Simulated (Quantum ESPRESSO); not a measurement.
# Electronic-structure run, with input and output: Tb (part 3 of 3)

Continued. System: Tb (P6₃/mmc, 2 atoms in the cell). Method: Kohn-Sham DFT of a periodic cell, PBEsol, SSSP 1.3 efficiency PBE, spin-polarised (Quantum ESPRESSO 7.5); cutoff 748.31 eV, 9×9×5 k-mesh, fermi-dirac of 0.05 eV, collinear spins. The structure derives from an entry of the Crystallography Open Database.

Geometry of the input (Å; fractional positions):
```
3.6010  0.0000  0.0000
-1.8005  3.1186  0.0000
0.0000  0.0000  5.6936
Tb 0.6667  0.3333  0.7500
Tb 0.3333  0.6667  0.2500
```

Output, continued:
```
   -31.2683 -31.1831  -8.9778  -8.2641  -8.2641  -8.1349  -8.1349  -8.0756
     7.8922  10.7155  12.2888  12.3027  12.3700  12.4401  12.5807  12.5807
    12.6333  12.6333  12.9000  12.9000  13.0050  13.0050  13.0736  13.0835
    14.4087  14.8644  14.8644  15.1736  15.6053  15.6053

          k = 0.0000 0.0000 0.1487 (  2941 PWs)   bands (ev):

   -31.2603 -31.1913  -8.8984  -8.2518  -8.2518  -8.1695  -8.1473  -8.1473
     8.1928  10.5798  12.2650  12.3035  12.3316  12.4441  12.5845  12.5845
    12.6254  12.6254  12.9189  12.9189  13.0177  13.0177  13.0745  13.0826
    14.1292  14.7065  14.7065  14.9140  15.3586  15.3586

          k = 0.0000 0.0000 0.2974 (  2930 PWs)   bands (ev):

   -31.2391 -31.2127  -8.6844  -8.4066  -8.2198  -8.2198  -8.1798  -8.1798
     8.9943   9.9686  12.2196  12.2307  12.3772  12.4221  12.5947  12.5947
    12.6095  12.6095  12.9684  12.9684  13.0154  13.0154  13.0770  13.0801
    13.9819  14.3612  14.6516  14.6516  14.9177  14.9177

          k = 0.0000 0.1508 0.0000 (  2946 PWs)   bands (ev):

   -31.2610 -31.1803  -8.9449  -8.3350  -8.2875  -8.2093  -8.1439  -8.0906
     8.1989  10.9997  12.2774  12.3037  12.3811  12.4224  12.5829  12.5933
    12.6350  12.6400  12.8937  12.8983  12.9784  12.9822  13.0450  13.0710
    14.0493  14.3024  15.1923  15.2821  15.6521  15.8605

          k = 0.0000 0.1508 0.1487 (  2947 PWs)   bands (ev):

   -31.2534 -31.1881  -8.8743  -8.3185  -8.2739  -8.2606  -8.1578  -8.1384
     8.4868  10.8679  12.2562  12.2846  12.3320  12.4473  12.5818  12.5966
    12.6250  12.6329  12.9115  12.9193  12.9943  12.9947  13.0437  13.0619
    13.7556  14.3078  14.9661  14.9731  15.2624  15.6110

          k = 0.0000 0.1508 0.2974 (  2966 PWs)   bands (ev):

   -31.2333 -31.2084  -8.6854  -8.4458  -8.2706  -8.2383  -8.2090  -8.1940
     9.2629  10.2357  12.1952  12.2189  12.3825  12.4319  12.5856  12.6040
    12.6055  12.6185  12.9592  12.9628  12.9948  13.0084  13.0346  13.0430
    13.7060  14.1830  14.5128  14.8833  14.9087  15.1760

          k = 0.0000 0.3017 0.0000 (  2968 PWs)   bands (ev):

   -31.2418 -31.1739  -8.8539  -8.5144  -8.3879  -8.3435  -8.1694  -8.1362
     9.0259  11.6115  12.2628  12.3031  12.3572  12.4372  12.5879  12.6290
    12.6404  12.6583  12.8794  12.8891  12.9214  12.9344  12.9821  13.0706
    13.3096  13.6527  14.7371  15.3413  15.3610  16.0967

          k = 0.0000 0.3017 0.1487 (  2958 PWs)   bands (ev):

   -31.2353 -31.1805  -8.8188  -8.4844  -8.4319  -8.3272  -8.1864  -8.1625
     9.2660  11.5104  12.2022  12.2452  12.3430  12.4678  12.5779  12.6253
    12.6305  12.6530  12.8935  12.9174  12.9349  12.9460  12.9793  13.0527
    13.1345  13.7195  14.6553  15.0830  15.3130  16.2123

          k = 0.0000 0.3017 0.2974 (  2975 PWs)   bands (ev):

   -31.2185 -31.1975  -8.7195  -8.5814  -8.3606  -8.2842  -8.2444  -8.2304
     9.9312  10.8362  12.1495  12.2051  12.3999  12.4607  12.5606  12.5919
    12.6350  12.6429  12.9305  12.9349  12.9413  12.9588  12.9718  13.0077
    13.3204  13.7688  14.3071  14.6896  15.4408  15.8244

          k = 0.0000 0.4525 0.0000 (  2968 PWs)   bands (ev):

   -31.2178 -31.1687  -8.7282  -8.7167  -8.5766  -8.4035  -8.2097  -8.2010
    10.0903  11.7303  12.1197  12.3416  12.3592  12.5488  12.5813  12.6408
    12.6663  12.6940  12.7942  12.8431  12.8641  12.8824  12.9079  12.9273
    13.0770  13.3956  14.7205  14.8561  14.9353  17.4320

          k = 0.0000 0.4525 0.1487 (  2970 PWs)   bands (ev):

   -31.2131 -31.1734  -8.8173  -8.6535  -8.5468  -8.3846  -8.2208  -8.2116
    10.2041  11.6625  12.0980  12.3073  12.4100  12.5173  12.5731  12.6239
    12.6670  12.6885  12.7736  12.8733  12.8837  12.8926  12.9257  12.9267
    13.0463  13.4594  14.4604  14.9962  15.0771  17.3118

          k = 0.0000 0.4525 0.2974 (  2970 PWs)   bands (ev):

   -31.2009 -31.1857  -8.8264  -8.7551  -8.3843  -8.3347  -8.2721  -8.2605
    10.5711  11.1601  12.1906  12.2802  12.4423  12.4897  12.5394  12.5894
    12.6705  12.6783  12.8714  12.8937  12.8962  12.9068  12.9365  12.9853
    13.1271  13.4820  14.3469  14.6629  15.6829  16.5322

          k = 0.0000 0.6033 0.0000 (  2984 PWs)   bands (ev):

   -31.1993 -31.1680  -8.8467  -8.6933  -8.6152  -8.4412  -8.2884  -8.2225
    10.9182  11.4901  11.8488  12.3669  12.4611  12.5281  12.5519  12.6223
    12.6813  12.7132  12.7365  12.8019  12.8539  12.8678  12.8969  12.9095
    13.0813  13.3208  14.5640  14.7076  15.2047  18.7917

          k = 0.0000 0.6033 0.1487 (  2979 PWs)   bands (ev):

   -31.1963 -31.1710  -8.8968  -8.7601  -8.5141  -8.4208  -8.2664  -8.2439
    10.7742  11.4432  12.1923  12.3488  12.4357  12.5233  12.5561  12.5799
    12.6839  12.7280  12.7387  12.8229  12.8605  12.8749  12.8988  12.9425
    13.0380  13.1653  14.8572  14.8847  15.0201  18.2708

          k = 0.0000 0.6033 0.2974 (  2968 PWs)   bands (ev):

   -31.1885 -31.1788  -8.9228  -8.8674  -8.3670  -8.3643  -8.2995  -8.2729
    10.8004  11.1462  12.2877  12.3333  12.4790  12.4969  12.5679  12.5954
    12.6933  12.7098  12.8430  12.8580  12.8743  12.8831  12.9154  12.9656
    13.0622  13.2588  14.7258  14.9588  15.6589  16.8527

          k = 0.1306 0.2262 0.0000 (  2970 PWs)   bands (ev):

   -31.2477 -31.1758  -8.8828  -8.4390  -8.3886  -8.2814  -8.1753  -8.1210
     8.7701  11.4830  12.2543  12.3076  12.3789  12.4130  12.5870  12.6179
    12.6384  12.6520  12.8804  12.8968  12.9385  12.9423  13.0183  13.0541
    13.5215  13.7581  14.8913  15.2559  15.7339  15.8477

          k = 0.1306 0.2262 0.1487 (  2964 PWs)   bands (ev):

   -31.2409 -31.1827  -8.8333  -8.4110  -8.4092  -8.3024  -8.1910  -8.1490
     9.0290  11.3661  12.2321  12.2390  12.3348  12.4591  12.5788  12.6197
    12.6246  12.6464  12.8951  12.9237  12.9515  12.9570  13.0167  13.0357
    13.2909  13.8200  14.8272  15.0353  15.3217  15.9800

          k = 0.1306 0.2262 0.2974 (  2964 PWs)   bands (ev):

   -31.2230 -31.2008  -8.7012  -8.5340  -8.3326  -8.2899  -8.2293  -8.2212
     9.7408  10.6879  12.1562  12.2021  12.3930  12.4514  12.5679  12.5942
    12.6260  12.6354  12.9346  12.9470  12.9581  12.9806  12.9934  13.0064
    13.4118  13.8787  14.3331  14.7023  15.3319  15.6070

          k = 0.1306 0.3771 0.0000 (  2977 PWs)   bands (ev):

   -31.2260 -31.1700  -8.7733  -8.6147  -8.5377  -8.3711  -8.2215  -8.1816
     9.7499  11.9562  12.2348  12.2717  12.3260  12.5273  12.5890  12.6449
    12.6590  12.6705  12.8600  12.8743  12.8828  12.9225  12.9438  12.9682
    13.0472  13.2982  14.5952  14.7142  15.3209  16.6725

          k = 0.1306 0.3771 0.1487 (  2971 PWs)   bands (ev):

   -31.2207 -31.1754  -8.7909  -8.5967  -8.5106  -8.3779  -8.2424  -8.1825
     9.9327  11.8868  12.1098  12.2596  12.3582  12.5014  12.5778  12.6249
    12.6588  12.6676  12.8533  12.8714  12.8963  12.9087  12.9576  12.9719
    13.0375  13.3856  14.4477  14.8824  15.1532  16.5983

          k = 0.1306 0.3771 0.2974 (  2969 PWs)   bands (ev):

   -31.2067 -31.1895  -8.7683  -8.6846  -8.3885  -8.3503  -8.2823  -8.2290
    10.4549  11.2113  12.1612  12.2217  12.4153  12.4837  12.5390  12.5833
    12.6600  12.6635  12.8882  12.8910  12.9101  12.9207  12.9680  12.9862
    13.2374  13.5449  14.1666  14.4724  15.5820  16.2023

          k = 0.1306 0.5279 0.0000 (  2977 PWs)   bands (ev):

   -31.2041 -31.1677  -8.7797  -8.6475  -8.6471  -8.4532  -8.2644  -8.2584
    10.7772  11.8201  11.9512  12.3551  12.4153  12.5490  12.5763  12.6323
    12.6703  12.7145  12.7484  12.8169  12.8502  12.8573  12.8955  12.9303
    13.0478  13.2129  14.4431  14.8631  14.9889  17.6916

          k = 0.1306 0.5279 0.1487 (  2982 PWs)   bands (ev):

   -31.2006 -31.1712  -8.8395  -8.7177  -8.5329  -8.4330  -8.2923  -8.2308
    10.7724  11.7337  12.0894  12.3396  12.4337  12.5236  12.5626  12.6062
    12.6753  12.7095  12.7491  12.8444  12.8654  12.8816  12.8990  12.9365
    13.0248  13.2954  14.4032  14.7354  15.1221  17.4857

          k = 0.1306 0.5279 0.2974 (  2977 PWs)   bands (ev):

   -31.1916 -31.1803  -8.8672  -8.8146  -8.4362  -8.3716  -8.3124  -8.2377
    10.9300  11.3401  12.2455  12.3293  12.4642  12.4797  12.5483  12.5877
    12.6874  12.6989  12.8414  12.8562  12.8830  12.8948  12.9325  12.9524
    13.1342  13.4614  14.2547  14.4396  15.6761  16.6066

          k = 0.1306 0.6787 0.0000 (  2996 PWs)   bands (ev):

   -31.1935 -31.1688  -8.8439  -8.6901  -8.5752  -8.4849  -8.3190  -8.2728
    11.2863  11.6454  11.8030  12.3765  12.4856  12.5069  12.5567  12.6263
    12.6766  12.7371  12.7415  12.7908  12.8447  12.8560  12.8967  12.9120
    13.0588  13.1894  14.4125  14.6216  15.3409  18.6825

          k = 0.1306 0.6787 0.1487 (  2979 PWs)   bands (ev):

   -31.1911 -31.1712  -8.8864  -8.7573  -8.5282  -8.4270  -8.3238  -8.2570
    11.0407  11.6320  12.2282  12.3682  12.4169  12.5092  12.5621  12.5707
    12.6848  12.7297  12.7807  12.8035  12.8560  12.8679  12.9017  12.9424
    13.0477  13.0786  14.3960  14.7463  15.3644  18.1588

          k = 0.1306 0.6787 0.2974 (  2964 PWs)   bands (ev):

   -31.1849 -31.1773  -8.9136  -8.8634  -8.4573  -8.3809  -8.3103  -8.2444
    11.0185  11.3441  12.3134  12.3428  12.4682  12.4989  12.5800  12.5835
    12.6988  12.7156  12.8350  12.8363  12.8766  12.8848  12.9123  12.9329
    13.1337  13.3744  14.2377  14.6400  15.8604  16.8046

          k = 0.2612 0.4525 0.0000 (  2976 PWs)   bands (ev):

   -31.2059 -31.1677  -8.6999  -8.6591  -8.6569  -8.4454  -8.3143  -8.2554
    10.7749  12.0111  12.2188  12.3210  12.3470  12.5578  12.6488  12.6538
    12.6818  12.7048  12.7840  12.7841  12.8410  12.8452  12.9225  12.9320
    13.0032  13.0038  14.2968  14.8028  14.9759  17.1968

          k = 0.2612 0.4525 0.1487 (  2984 PWs)   bands (ev):

   -31.2023 -31.1714  -8.7767  -8.7183  -8.5001  -8.4782  -8.3299  -8.2241
    10.8578  11.8790  12.2232  12.3541  12.3747  12.5230  12.5678  12.6215
    12.6931  12.6973  12.7780  12.8369  12.8629  12.8824  12.9423  12.9786
    13.0269  13.1099  14.2844  14.6239  14.9142  17.0918

          k = 0.2612 0.4525 0.2974 (  2985 PWs)   bands (ev):

   -31.1927 -31.1809  -8.8163  -8.7785  -8.4717  -8.4280  -8.3020  -8.2249
    11.1232  11.5310  12.2477  12.3055  12.4263  12.4686  12.5410  12.5756
    12.6892  12.6918  12.8361  12.8461  12.8898  12.8927  12.9552  12.9657
    13.2763  13.3866  14.0910  14.0920  15.4126  16.3554

          k = 0.2612 0.6033 0.0000 (  2981 PWs)   bands (ev):

   -31.1891 -31.1698  -8.7797  -8.6544  -8.5461  -8.5453  -8.3768  -8.3427
    11.6675  11.8093  12.1953  12.3864  12.4772  12.4922  12.5956  12.6421
    12.6654  12.7335  12.7516  12.7831  12.8045  12.8287  12.8874  12.9228
    12.9416  13.0072  14.2131  14.5598  15.3723  17.9858

          k = 0.2612 0.6033 0.1487 (  2975 PWs)   bands (ev):

   -31.1873 -31.1717  -8.8084  -8.7291  -8.5923  -8.4411  -8.3899  -8.2776
    11.5014  11.9687  12.2105  12.3920  12.4190  12.4812  12.5686  12.5943
    12.6983  12.7345  12.7826  12.8205  12.8373  12.8689  12.8994  12.9330
    12.9549  13.1271  14.1607  14.2943  15.4133  17.7418

          k = 0.2612 0.6033 0.2974 (  2975 PWs)   bands (ev):

   -31.1824 -31.1765  -8.8461  -8.8153  -8.5631  -8.4896  -8.2807  -8.2328
    11.5056  11.7542  12.2976  12.3531  12.4262  12.4623  12.5672  12.5788
    12.7178  12.7291  12.8193  12.8235  12.8854  12.8951  12.9243  12.9330
    13.1822  13.5723  13.6959  14.0118  15.7142  16.5233

          k = 0.3919 0.6787 0.0000 (  2964 PWs)   bands (ev):

   -31.1769 -31.1769  -8.7524  -8.6157  -8.6157  -8.4609  -8.4394  -8.4394
    11.7547  12.3462  12.3462  12.4362  12.4362  12.5408  12.5746  12.5746
    12.6577  12.6577  12.7361  12.7858  12.7858  12.8088  12.8318  12.9309
    12.9309  12.9462  14.2702  14.2702  15.6175  18.4274

          k = 0.3919 0.6787 0.1487 (  2973 PWs)   bands (ev):

   -31.1769 -31.1769  -8.7255  -8.7069  -8.7069  -8.4897  -8.3433  -8.3433
    11.8627  12.2122  12.2122  12.4369  12.4369  12.4519  12.5753  12.5753
    12.7503  12.7503  12.7983  12.8035  12.8348  12.8348  12.8744  12.9341
    12.9341  12.9864  14.0885  14.0885  15.6220  17.8469

          k = 0.3919 0.6787 0.2974 (  2985 PWs)   bands (ev):

   -31.1769 -31.1769  -8.7934  -8.7934  -8.6542  -8.5642  -8.2491  -8.2491
    12.0687  12.0687  12.0940  12.2998  12.4262  12.4262  12.5762  12.5762
    12.7694  12.7694  12.8005  12.8039  12.8934  12.8934  13.0104  13.0499
    13.0556  13.0556  13.8169  13.8169  15.8252  16.5700

     the Fermi energy is    12.4413 ev

!    total energy              =   -1442.00525618 Ry
     total all-electron energy =     -1442.005256 Ry
     estimated scf accuracy    <          3.7E-10 Ry
     smearing contrib. (-TS)   =      -0.00862403 Ry
     internal energy E=F+TS    =   -1441.99663215 Ry

     The total energy is F=E-TS. E is the sum of the following terms:
     one-electron contribution =    -266.65613828 Ry
     hartree contribution      =     155.85652389 Ry
     xc contribution           =     -51.12924548 Ry
     ewald contribution        =    -347.62846190 Ry
     one-center paw contrib.   =    -932.43931037 Ry

     total magnetization       =    12.08 Bohr mag/cell
     absolute magnetization    =    12.08 Bohr mag/cell

     convergence has been achieved in  27 iterations

     Forces acting on atoms (cartesian axes, Ry/au):

     atom    1 type  1   force =     0.00000000   -0.00000000    0.00000000
     atom    2 type  1   force =     0.00000000    0.00000000    0.00000000

     Total force =     0.000000     Total SCF correction =     0.000000

     Computing stress (Cartesian axis) and pressure

          total   stress  (Ry/bohr**3)                   (kbar)     P=      -30.40
  -0.00021964  -0.00000000   0.00000000          -32.31       -0.00        0.00
  -0.00000000  -0.00021964   0.00000000           -0.00      -32.31        0.00
   0.00000000   0.00000000  -0.00018075            0.00        0.00      -26.59

=------------------------------------------------------------------------------=
   JOB DONE.
=------------------------------------------------------------------------------=
```

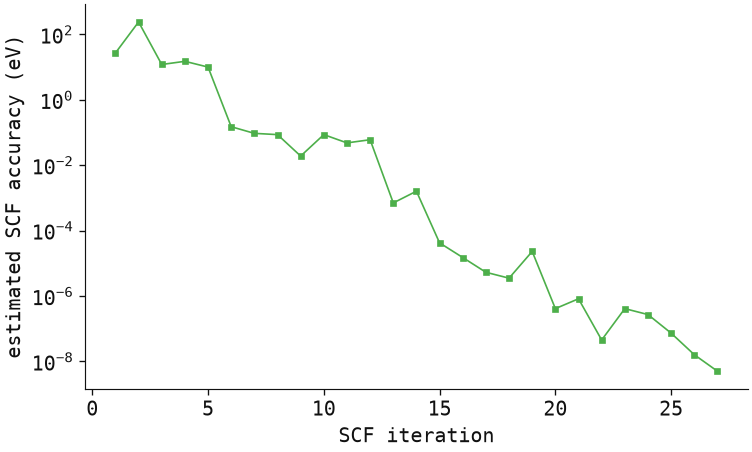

Fig. 1: Convergence of the self-consistent field: estimated SCF accuracy against the iteration. The field takes 27 iterations in all.

Summary:

- outcome: converged
- space group (tolerance 0.01 Å): P6₃/mmc (194)
- electrons treated: 38
- free energy: −19619.4810 eV
- Fermi energy: 12.441 eV
- gap on the k-point mesh: none (metallic)
- net moment of the cell: 12.08 μB
- integrated absolute moment: 12.08 μB
- pressure: −3.04 GPa
- largest force (length of the vector): under 0.001 eV/Å
- hardware: 2 threads of Arm Neoverse V1, 24 GiB of memory available, shared host
- wall time: 6.8 min (CPU time 14 min)
- peak memory: 0.86 GiB

Remarks:

Further notes kept with the run: potentials made for another functional; eigenvalues not converged. Points of doubt noted for this run: potentials made for another functional.
